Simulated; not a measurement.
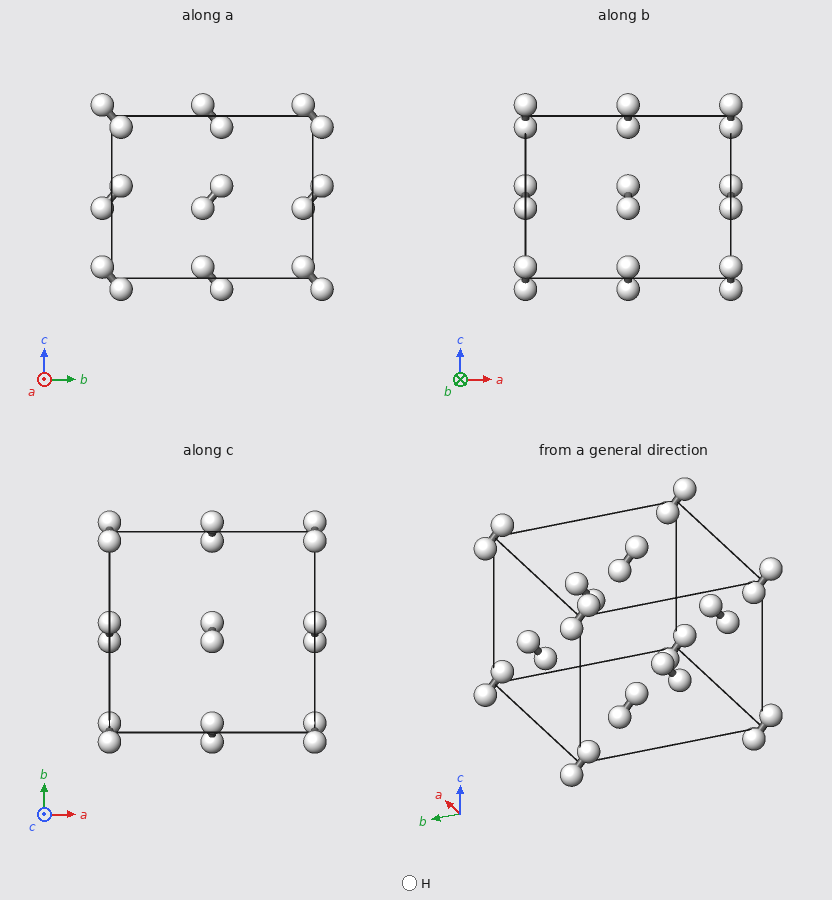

The image is a ball-and-stick drawing of a crystal, viewed along the a axis, along the b axis, along the c axis and from a general direction. The parallelepiped is the conventional unit cell.

Cell constants: a = 5.25 Å, b = 5.13 Å, c = 4.14 Å, α = 90.00°, β = 90.00°, γ = 90.00°.

Sticks mark H–H up to 0.85 Å (cut-off distances).

### How many atoms are there in one cell?

8 (hydrogen), counting shared atoms by their share.

### Identify the Bravais lattice.

Base-centred orthorhombic.

### To which atoms is each H bonded?

Each H has one H at about 0.7 Å.

### Describe the bonded network.

The bonds build separate H2 groups.

Origin of the cell: a structure listed in the Materials Project. Earlier steps of the study may have refined or changed the cell and positions. It was run through an electronic-structure code as a DFT input.

Timing: the PBE single point behind this (16 atoms in its input) needed 0.58 s of wall time on 4 threads (processor not recorded). The program was a development build.
